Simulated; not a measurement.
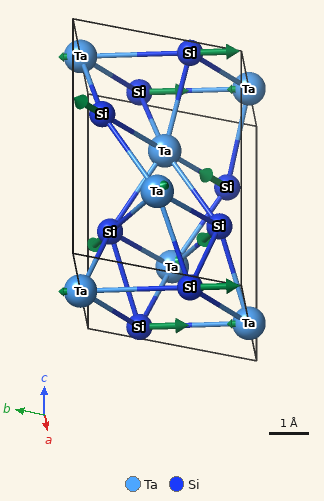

One vibrational mode of a crystal of TaSi$_{2}$ at the zone centre. Displacements are drawn as green arrows; their common scale and sign are arbitrary. The picture is a ball-and-stick view of the cell of the calculation, seen from a free direction.

Method: DFT PBE, scalar-relativistic, plane waves, PAW. (plane-wave cutoff 420 eV; k-point mesh 12 × 12 × 6; occupations fermi dirac; smearing width 0.15 eV; no spin polarisation)

The frequencies depend somewhat on the k-mesh and the smearing.

Give the symmetry, activity and frequency of this mode.

This is the B₂ mode at 7.37 THz, optical level 7 of 15, counted from below (close levels taken together), silent by symmetry (neither infrared- nor Raman-active). Atoms of one kind move against one another, with no net shift of any sublattice; the kinetic energy is shared as Si 86 %, Ta 14 %.

Timing: the PBE phonon run behind this needed 14 min on one thread of Intel Xeon 6975P-C (Granite Rapids), with a peak memory of 1.7 GiB. The host was shared with other jobs. The program was a development build.
